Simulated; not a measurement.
A series of calculations on CsH

## 1. A change

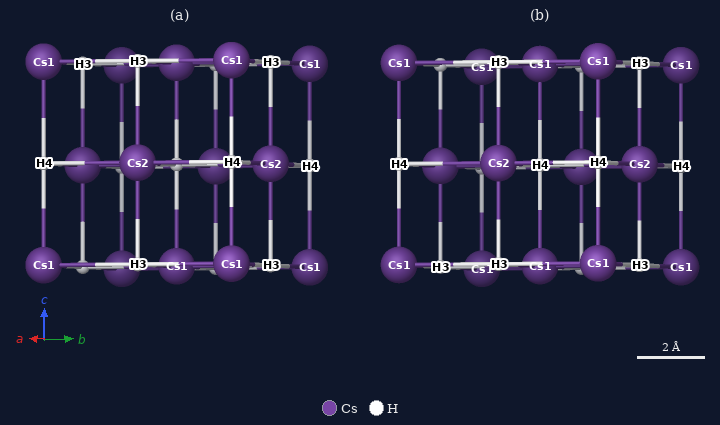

Left: solid CsH (set up in Fm-3m). Right: the same structure after one change, at the same scale. The picture is a ball-and-stick view of the conventional cell (2 times the calculation's cell), seen from a free direction. Lengths and directions refer to the drawn axes.

Computed with DFT LDA, scalar-relativistic, plane waves, PAW. Settings: plane-wave cutoff 420 eV; k-point mesh 6 × 6 × 6; occupations gaussian; smearing width 0.02 eV; no spin polarisation.

### What distinguishes the right structure from the left one?

Biaxial strain in the a–b plane, +6.0 %, is applied. The c axis and the atoms are relaxed.

### What does the change do?

It costs 18.5 meV per atom. Pressure: 0.0 GPa before, −1.0 GPa after. The principal stresses (compression positive) are 0.0 GPa along c and −1.5 GPa across it. The gap on the k-mesh goes from 1.75 to 1.90 eV. The volume changes by +11.5 %, with a = b 6.102 → 6.468 Å (+6.0 %), c 6.102 → 6.058 Å (−0.7 %). The atoms keep their places relative to the cell (all moves are under 0.005 Å). Some distances before and after: Cs–H 3.051 → 3.029 to 3.234 Å. The space group (tolerance 0.01 Å) goes from Fm-3m (No. 225) to I4/mmm (No. 139).

## 2. Vibrations

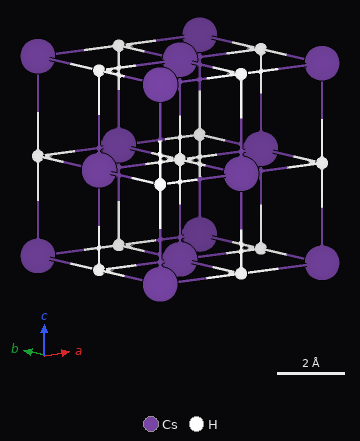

Lattice vibrations of solid CsH, at the zone centre. Style: ball-and-stick. Shown: the conventional cell (4 times the calculation's cell), from a free direction. Lengths and directions refer to the drawn axes.

All numbers below come from an electronic-structure code, DFT LDA, scalar-relativistic, plane waves, PAW.

Input
```yaml
crystal:
  lattice:
    - [0.0, 3.048617578, 3.048617578]
    - [3.048617578, 0.0, 3.048617578]
    - [3.048617578, 3.048617578, 0.0]
  atoms:
    - { symbol: Cs, position: [0.0, 0.0, 0.0] }
    - { symbol: H, position: [0.5, 0.5, 0.5] }
basis:
  ecutwfc: 420
kpoints:
  mp_grid: { grid: [8, 8, 8] }
hamiltonian:
  xc: lda
scf:
  occupations: { method: fixed }
output:
  eigenvalues: true
phonons:
  method: dfpt
  dielectric: true
  rigid_motions: translations
  eigenvectors: true
```

Command:
```bash
dft run input.yaml --threads 1 --pin off --max-ram 3072MiB --backend cpu --events-out ev --progress --plain --runs-dir out
```

Frequencies are those without the non-analytic (LO–TO) term.

List the optical modes.

Answer. The calculation's cell holds 2 atoms, so there are 3 optical modes, in 1 level. The optical modes span T₁u. No level is unstable.

```tsv
level	symmetry	frequency (cm⁻¹)	activity
1	T₁u	452	infrared-active
```

The modes drawn as arrows (one member of each degenerate set):

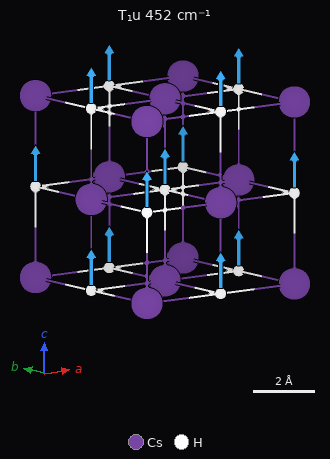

## 3. Vibrations

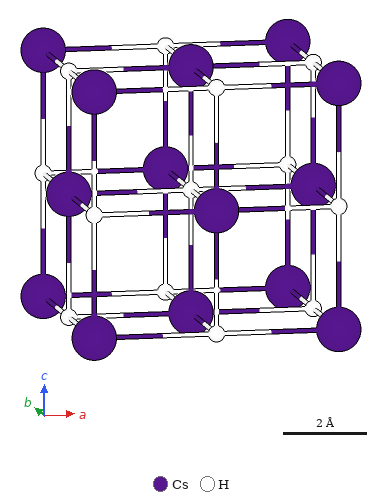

Normal modes of solid CsH at 0.98 times its rest volume, space group Fm-3m (No. 225), at the zone centre. Style: ball-and-stick. Shown: the conventional cell (4 times the calculation's cell), slightly off an axis. Lengths and directions refer to the drawn axes.

The calculation used DFT LDA, scalar-relativistic, plane waves, PAW. (plane-wave cutoff 420 eV; k-point mesh 8 × 8 × 8; occupations fixed; no spin polarisation)

Frequencies are those without the non-analytic (LO–TO) term.

> Which optical modes does it have, at what frequencies, and is it stable there?

The calculation's cell holds 2 atoms, so there are 3 optical modes, in 1 level. The optical modes span T₁u. No level is unstable.

| level | symmetry | frequency (cm⁻¹) | activity |
| --- | --- | --- | --- |
| 1 | T₁u | 468 | infrared-active |

The displacement patterns (one member of each degenerate set):

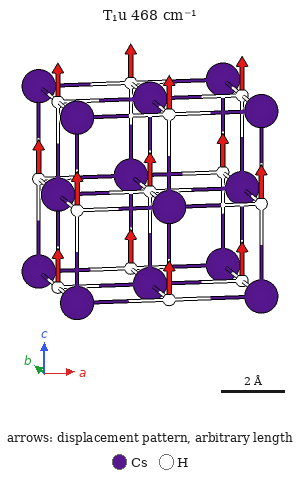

## 4. One mode

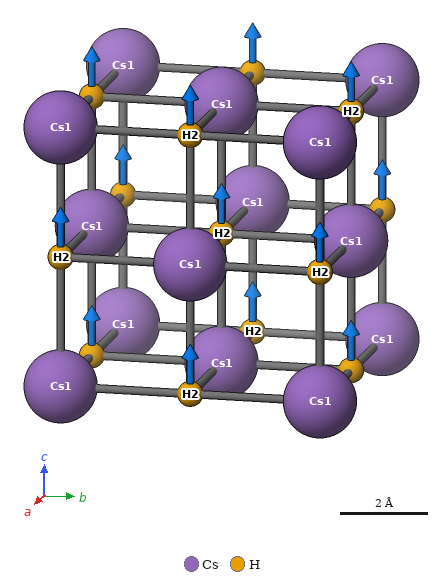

One vibrational mode of solid CsH at 1.02 times its rest volume at the zone centre. Displacements are drawn as blue arrows; their common scale and sign are arbitrary. Style: ball-and-stick. Shown: the conventional cell (4 times the calculation's cell), slightly off an axis. Lengths and directions refer to the drawn axes.

Theory: DFT LDA, scalar-relativistic, plane waves, PAW.

Input
```yaml
crystal:
  lattice:
    - [0.0, 3.0688076868, 3.0688076868]
    - [3.0688076868, 0.0, 3.0688076868]
    - [3.0688076868, 3.0688076868, 0.0]
  atoms:
    - { symbol: Cs, position: [0.0, 0.0, 0.0] }
    - { symbol: H, position: [0.5, 0.5, 0.5] }
basis:
  ecutwfc: 420
kpoints:
  mp_grid: { grid: [8, 8, 8] }
hamiltonian:
  xc: lda
scf:
  occupations: { method: fixed }
output:
  eigenvalues: true
phonons:
  method: dfpt
  dielectric: true
  rigid_motions: translations
  eigenvectors: true
```

Run as
```bash
dft run input.yaml --threads 1 --pin off --max-ram 3072MiB --backend cpu --events-out ev --progress --plain --runs-dir out
```

Frequencies are those without the non-analytic (LO–TO) term.

Give the symmetry, activity and frequency of this mode.

This is the T₁u mode (triply degenerate; one member of the set is drawn) at 437 cm⁻¹, the only optical level, infrared-active by symmetry. The Cs atoms hardly move; the H sublattice moves as a whole against them, along c; it stretches the shortest Cs–H bonds (3.07 Å); the kinetic energy is shared as H 99 %, Cs 1 %. Its infrared intensity is 91 (D/Å)²/amu for the set. The value is the transverse one; the longitudinal partner lies at 712 cm⁻¹.

Wall times, where recorded: LDA single point (4 atoms), 3.4 s on one thread of Arm Neoverse V2; LDA cell relaxation (4 atoms), 18 s on one thread of Arm Neoverse V2; LDA phonon run (3 runs), 25 s each on one thread of Arm Neoverse V1. This isn't a like-for-like benchmark. The hosts were shared with other jobs. The program was a development build.
